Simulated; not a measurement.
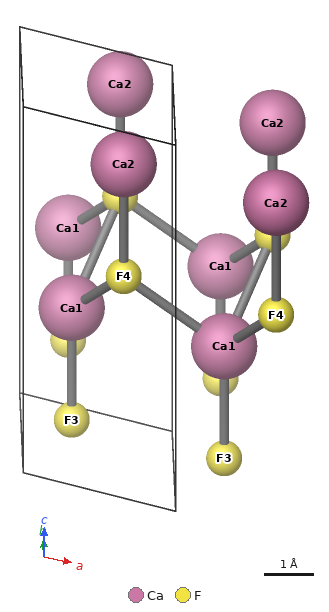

Reference structure: a symmetric starting cell of CaF (made from another compound by putting F in place of Br). The picture is a ball-and-stick view of the cell of the calculation, repeated 2 × 2 × 1 with one cell outlined, seen from a free direction.

Level of theory: DFT PBEsol, scalar-relativistic, plane waves, PAW. (plane-wave cutoff 420 eV; k-point mesh 15 × 15 × 6; occupations gaussian; smearing width 0.1 eV; no spin polarisation)

Change: All lengths are scaled by −3.9 % (volume −11.3 %), the atoms keeping their fractional coordinates. No relaxation follows. The starting cell wasn't computed here and needn't be at equilibrium, so the pressure needn't be due to the change alone.

### What does the calculation give for the changed structure?

The pressure is −1.2 GPa (not all of it need come from the change, since the unchanged cell can be under pressure at this level too). The principal stresses (compression positive) are −12.2 GPa along c and 4.3 GPa across it. The largest forces, 0.24 eV/Å, act on Ca1, Ca2, F3 and F4; on F3 it points along −c. Among the bonded contacts that change: Ca–F 2.629 → 2.526 Å, Ca–F 2.582 → 2.481 Å. The space group stays P6_3mc (No. 186).

Drawn alike, the variant:

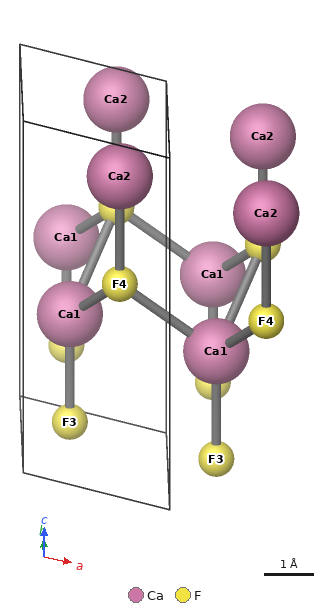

Timing: the PBEsol single point behind this (4 atoms in its input) needed 34 s on one thread (processor not recorded). The command was `dft run input.yaml --threads 1 --pin off --max-ram 1331MiB --backend cpu --events-out ev --progress --plain --runs-dir out`. The program was a development build.
